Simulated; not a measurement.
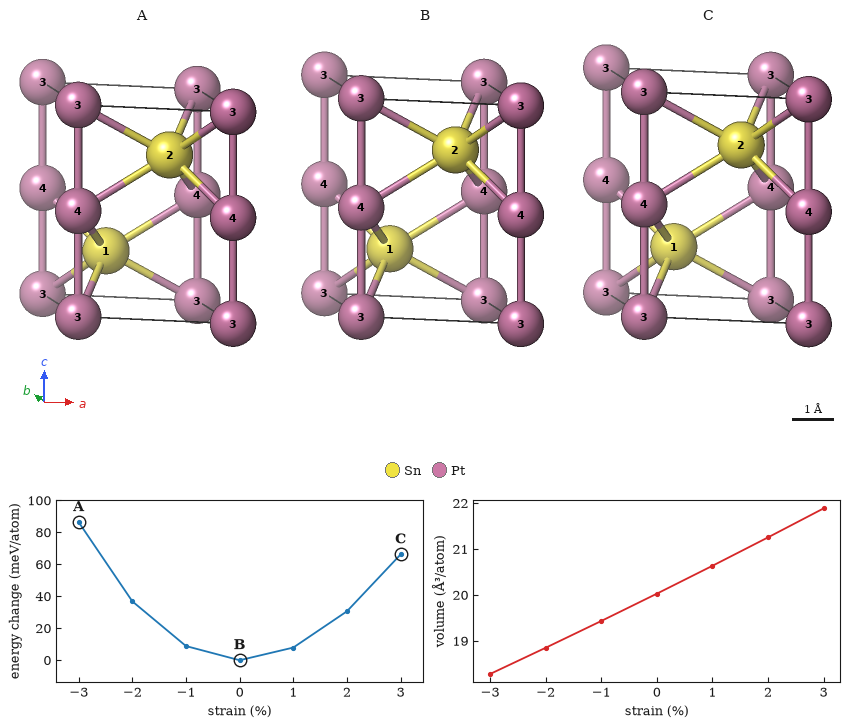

Members of a series of calculations on crystalline SnPt (set up in P6_3/mmc), marked on the first curve. Style: ball-and-stick. Shown: the cell of the calculation, slightly off an axis.

Level of theory: DFT PBEsol, scalar-relativistic, plane waves, PAW. Set-up: plane-wave cutoff 420 eV; k-point mesh 12 × 12 × 10; occupations gaussian; smearing width 0.1 eV; no spin polarisation.

### Which kind of strain is it, and how does the structure respond?

Equal strain along all axes, cell held, atoms relaxed. A (strain −3.0 %): energy change 86.4 meV/atom, volume 18.28 Å³ per atom. B (strain 0.0 %): energy change 0.0 meV/atom, volume 20.03 Å³ per atom. C (strain 3.0 %): energy change 66.2 meV/atom, volume 21.89 Å³ per atom. The rest compares A with C. Cell: a = b 4.000 → 4.248 Å (+6.2 %), c 5.276 → 5.602 Å (+6.2 %). Volume +19.7 %. Near-neighbour distances before and after: Pt–Sn 2.660 → 2.824 Å, Pt–Pt 2.638 → 2.801 Å.

Cost: 7 of the runs behind this (PBEsol single point; inputs of 4 atoms) took 14 to 18 s of wall time each (median 16 s), on one thread of Arm Neoverse V1 or Intel Xeon Platinum 8259CL (Skylake/Cascade Lake). The hosts were shared, so the times are rough. The program was a development build.
